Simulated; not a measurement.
Start from this file.

```
Al Ga N
1.0
     3.13853    0.00000    0.00000
     0.00000    3.13853    0.00000
     0.00000    0.00000    4.42236
Al Ga N
1 1 2
Direct
  0.50000 0.50000 0.50000
  0.00000 0.00000 0.00000
  0.50000 0.00000 0.73900
  0.00000 0.50000 0.26100
```

Question: Say what kind of structure these coordinates give.

Answer: Its composition is AlGaN₂. The structure has P-4m2 (No. 115) symmetry and a primitive tetragonal lattice. Cell content 1 Al, 1 Ga, 2 N; Z = 1. The Al atoms are each bonded to four N in a tetrahedral arrangement at 1.89 Å. Each Ga is bonded to four N in a tetrahedral arrangement at 1.95 Å. The coordination shell of N holds two Al and two Ga in a tetrahedral arrangement (1.89 Å to Al, 1.95 Å to Ga). The bonds build a three-dimensional framework.

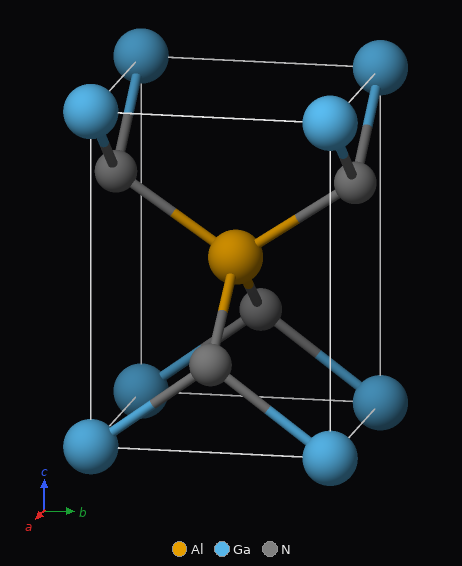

Structure drawing (ball-and-stick), viewed slightly off an axis. The wireframe shows the conventional unit cell.

The starting point was a structure listed in the Materials Project. The cell was then strained or its atoms displaced on purpose. The atoms were relaxed in a fixed cell with DFT r2SCAN, scalar-relativistic, plane waves, PAW.

The r2SCAN relaxation behind this (4 atoms in its input) took 65 s of wall time on 2 threads of Intel Xeon Platinum 8259CL (Skylake/Cascade Lake), with a peak memory of 0.65 GiB. Launch command: `dft run input.yaml --threads 2 --pin off --max-ram 5120MiB --backend cpu --events-out ev --progress --plain --runs-dir out`. The host was shared, so the time is rough. The program was a development build.
